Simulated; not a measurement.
System: SnO, space group Cmce (No. 64).

Starting cell:
```yaml
crystal:
  lattice:
    - [2.69046, -2.69048, 0.00000]
    - [2.69046, 2.69048, 0.00000]
    - [0.00000, 0.00000, 9.49482]
  atoms:
    - { symbol: Sn, position: [0.99919, 0.00081, 0.99986] }
    - { symbol: Sn, position: [0.00081, 0.99919, 0.49986] }
    - { symbol: Sn, position: [0.50081, 0.49919, 0.25714] }
    - { symbol: Sn, position: [0.49919, 0.50081, 0.75714] }
    - { symbol: O, position: [0.00078, 0.49922, 0.37850] }
    - { symbol: O, position: [0.99922, 0.50078, 0.87850] }
    - { symbol: O, position: [0.50078, 0.99922, 0.37850] }
    - { symbol: O, position: [0.49922, 0.00078, 0.87850] }
```

Method: all atoms of one element of a crystal moved along a line, all else fixed, by plane-wave density functional theory with PAW datasets, free energies less that of the undisturbed cell; scalar-relativistic. Level: PBEsol, no spin polarisation.

```csv
setting,value
wave cutoff,420 eV
k mesh,10×10×4
occupations,Gaussian
smearing width,0.15 eV
k shift,"(0, 0, 0) (mesh steps)"
start,relaxed
moved element,O
direction,"(0, 1, 0) (Cartesian unit vector)"
```

Describe the result: the energy change against displacement. The displacement takes the values −0.100, −0.050, 0.000, 0.025, 0.075 Å.

The energy rises on both sides of the starting structure, which is therefore the lowest of these points. The energy change is 0.0729 eV/cell at displacement −0.100 Å and 0.0409 eV/cell at 0.075 Å; the lowest computed point is at displacement 0.000 Å (0.0000 eV/cell).

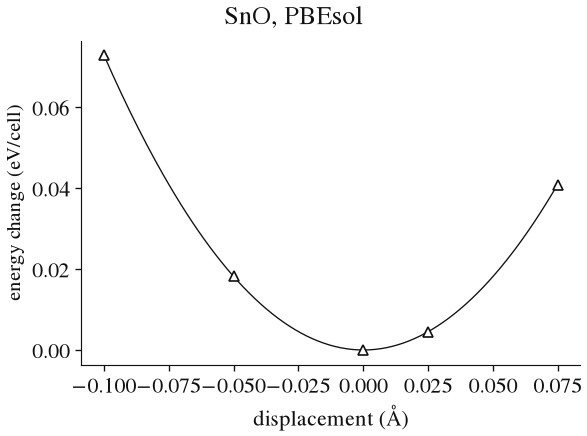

Time and hardware: 5 of the runs behind this (PBEsol single point; inputs of 8 atoms) needed 45 to 59 s of wall time each (median 56 s), on 2 threads of AMD EPYC (Zen 3) or Intel Xeon at 2.5 GHz (Skylake/Cascade Lake). Launch command: `dft run input.yaml --threads 2 --pin off --max-ram 5120MiB --backend cpu --events-out ev --progress --plain --runs-dir out`. The hosts were shared, and the program was a development build.
